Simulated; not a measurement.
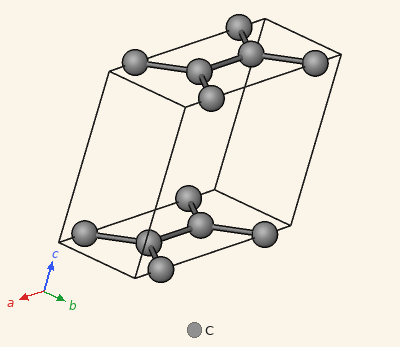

C, space group C2/m (No. 12), a = 4.255 Å, b = 2.457 Å, c = 3.765 Å, α = 90.00°, β = 111.49°, γ = 90.00°

```tsv
site	Wyckoff	x	y	z
C	4i	0.8334	0.0000	0.0001
```

Source: the geometry relaxed in a fixed cell with DFT PBE+D3(BJ), scalar-relativistic, plane waves, PAW.

Question: Compute the Voronoi cell of each site (no radii): faces and volume.

Answer:
```csv
site,faces above 1 % of the sphere,volume (Å³),solid angle by neighbour (%)
C,7,9.15,C 100
```

Weighted by multiplicity the volumes add up to the cell volume, 36.6 Å³.

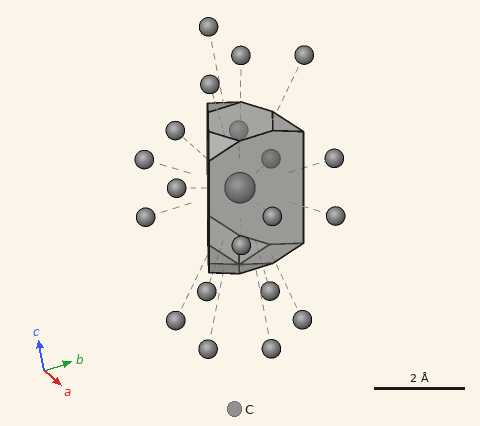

The computed Voronoi cell of C, with the neighbours that bound it.

Time and hardware: the PBE+D3(BJ) relaxation behind this (2 atoms in its input) took 6.1 s on one thread of Arm Neoverse V2. The host was shared with other jobs. The program was a development build.
